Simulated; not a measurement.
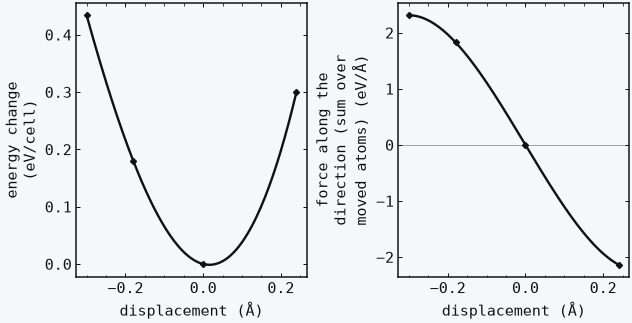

The picture above shows the energy change and force along the direction (sum over moved atoms) against displacement for W, space group Fm-3m (No. 225).

Starting cell:
```yaml
crystal:
  lattice:
    - [-4.01715, 4.01715, 0.00000]
    - [-4.01715, 0.00000, 4.01715]
    - [0.00000, 4.01715, 4.01715]
  atoms:
    - { symbol: W, position: [0.00000, 0.00000, 0.00000] }
    - { symbol: W, position: [0.50000, 0.00000, 0.00000] }
    - { symbol: W, position: [0.00000, 0.50000, 0.00000] }
    - { symbol: W, position: [0.00000, 0.00000, 0.50000] }
    - { symbol: W, position: [0.50000, 0.50000, 0.00000] }
    - { symbol: W, position: [0.50000, 0.00000, 0.50000] }
    - { symbol: W, position: [0.00000, 0.50000, 0.50000] }
    - { symbol: W, position: [0.50000, 0.50000, 0.50000] }
```

Computed with an electronic-structure code: one atom of a crystal moved along a line, all else fixed, by plane-wave density functional theory with PAW datasets, free energies less that of the undisturbed cell; scalar-relativistic. Level: r2SCAN, no spin polarisation.

```
       setting                                         value
   wave cutoff                                        500 eV
        k mesh                                      14×14×14
   occupations                                      Gaussian
smearing width                                       0.15 eV
       k shift                        (0, 0, 0) (mesh steps)
         start                                       relaxed
    moved atom                                             1
     direction  (0.7071, -0.7071, 0) (Cartesian unit vector)
```

### Does the undistorted structure sit at the bottom of the curve?

Yes: the energy rises on both sides of the starting structure, which is therefore a minimum along this path.

### How does the force along the direction (sum over moved atoms) vary with displacement?

It falls from 2.31 eV/Å at displacement −0.30 Å to −2.14 eV/Å at 0.24 Å, and changes sign near 0.00 Å.

Cost: 4 of the runs behind this (r2SCAN single point; inputs of 8 atoms) needed 39 s to 4.6 min of wall time each, on one thread of Intel Xeon 6975P-C (Granite Rapids). Launch command: `dft run input.yaml --threads 1 --pin off --max-ram 2560MiB --backend cpu --events-out ev --progress --plain --runs-dir out`. The hosts were shared with other jobs. The program was a development build.
